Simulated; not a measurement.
# Zr2Cu: the cost of one run

Method: DFT PBE, scalar-relativistic, plane waves, PAW.

9 further runs of the same task are left out: 9 set aside as unsound or not needed.

## (1) The structure to begin with

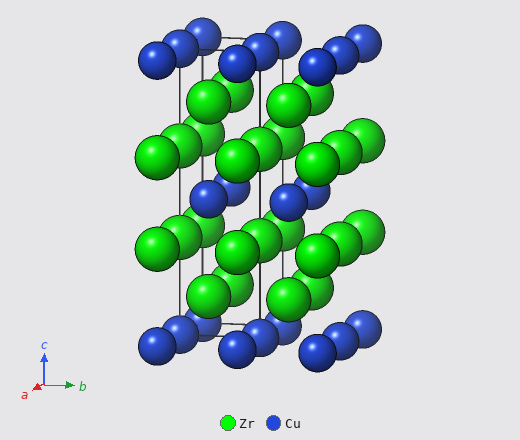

The starting structure, seen slightly off an axis (zirconium green, copper blue). 2×2×1 cells are drawn. Atoms on the faces are drawn again on the opposite ones. The cell drawn here is the conventional one.

Structure file:

```cif
data_structure
_symmetry_space_group_name_H-M 'I4/mmm'
_symmetry_Int_Tables_number 139
_cell_length_a 3.2204
_cell_length_b 3.2204
_cell_length_c 11.1832
_cell_angle_alpha 90.000
_cell_angle_beta 90.000
_cell_angle_gamma 90.000
_cell_volume 115.98
loop_
_atom_site_label
_atom_site_type_symbol
_atom_site_symmetry_multiplicity
_atom_site_Wyckoff_symbol
_atom_site_fract_x
_atom_site_fract_y
_atom_site_fract_z
_atom_site_occupancy
Zr1 Zr 4 e 0.00000 0.00000 0.34000 1
Cu1 Cu 2 a 0.00000 0.00000 0.00000 1
```

The structure comes from the Crystallography Open Database.

(A quick probe on a coarse mesh, which set the mesh and smearing, is not shown.)

## (3) Coarse relaxation

The input, input.yaml:

```yaml
crystal:
  lattice:
    - [-1.6102, 1.6102, 5.5916]
    - [1.6102, -1.6102, 5.5916]
    - [1.6102, 1.6102, -5.5916]
  atoms:
    - { symbol: Zr, position: [0.34, 0.34, 0.0] }
    - { symbol: Zr, position: [0.66, 0.66, 0.0] }
    - { symbol: Cu, position: [0.0, 0.0, 0.0] }
basis:
  ecutwfc: 420
kpoints:
  mp_grid: { grid: [8, 8, 8] }
hamiltonian:
  xc: pbe
scf:
  occupations: { method: gaussian, width: 0.1 }
output:
  forces: true
  stress: true
  eigenvalues: true
relax:
  adjacent_minimum: "off"
  f_tol: 0.05
  max_steps: 70
  cell: { stress_tol: 0.5 }
```

Command:

```console
$ dft run input.yaml --threads 2 --pin off --max-ram 5120MiB --backend cpu --events-out ev --progress --plain --runs-dir out
```

What time and memory should one allow on 2 threads of Arm Neoverse V1, shared host?

About 14 s, with a peak of 0.41 GiB.
